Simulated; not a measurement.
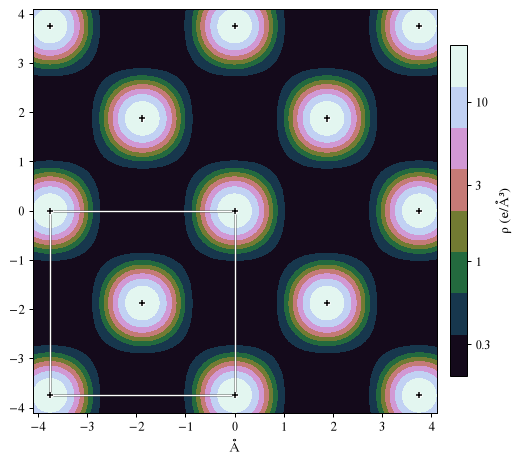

The valence electron density on a plane through atoms (crosses mark nuclei in the plane).

Level of theory: DFT, PBE, PAW with the program's default frozen-core files, scalar-relativistic.

Candidates:
A. C, a = 2.37 Å, b = 2.37 Å, c = 2.37 Å, α = 90.00°, β = 90.00°, γ = 90.00°. Space group Im-3m; a generated structure, not necessarily the stable one.
B. ScAs, a = 5.43 Å, b = 5.43 Å, c = 5.43 Å, α = 90.00°, β = 90.00°, γ = 90.00°. Space group Fm-3m; computed pressure about 3 GPa in this cell.
C. Cr, a = 3.75 Å, b = 3.75 Å, c = 3.75 Å, α = 90.00°, β = 90.00°, γ = 90.00°. Space group Fm-3m; computed pressure about −20 GPa in this cell; the program warned that a starting moment wasn't kept; spin-polarised, but the moments vanished.

Which system is this?

Answer. Candidate C: Cr on the (010) plane of the conventional cell, which holds Cr. Cr–Cr (2.65 Å): ρ is about 0.29 e/Å³ halfway.

Time and hardware: 3 timed runs behind this took 4.1 to 10 s of wall time each, on one thread (processor not recorded). Launch command of the longest: `dft run input.yaml --threads 1 --pin off --max-ram 3072MiB --backend cpu --events-out ev --progress --plain --runs-dir out`. The program was a development build.
